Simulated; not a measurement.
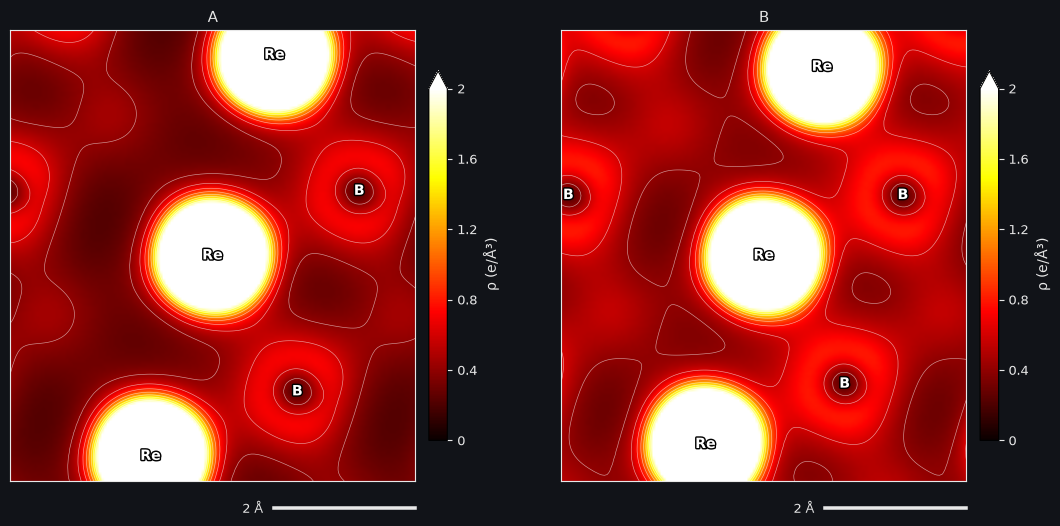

Re3B. The valence electron density of two cells that differ in size and shape, on the (001) plane of each (indices in the axes of the calculation cell), at one length scale and on one colour scale: A has 13.4 Å³ an atom and B 11.1.

Space group Cmcm; computed without spin polarisation.

Method: DFT PBEsol, scalar-relativistic, plane waves, PAW.

In a PAW calculation such maps are meaningful between the atoms, not at the nuclei.

The larger cell:

```
Re B
1.0
     1.48437   -4.80523    0.00000
     1.48437    4.80523    0.00000
     0.00000    0.00000    7.53341
Re B
6 2
Direct
  0.57791 0.42209 0.25000
  0.42209 0.57791 0.75000
  0.86816 0.13184 0.06762
  0.13184 0.86816 0.56762
  0.13184 0.86816 0.93238
  0.86816 0.13184 0.43238
  0.25613 0.74387 0.25000
  0.74387 0.25613 0.75000
```

The smaller cell: a = 4.732 Å, b = 4.732 Å, c = 7.040 Å, α = 90.00°, β = 90.00°, γ = 145.67°.

> What changes from the larger cell to the smaller?

From the larger cell to the smaller, Re–B goes from 2.27 to 2.14 Å, and the density at its midpoint from 0.61 to 0.76 e/Å³; the pressure goes from −30 to 46 GPa.

Of two timed runs behind this (PBEsol fixed-volume relaxation; inputs of 8 atoms), the shorter took 2.6 min of wall time and the longer 4.9 min, on 2 threads of Intel Xeon at 2.5 GHz (Skylake/Cascade Lake). The hosts were shared with other jobs. The program was a development build.
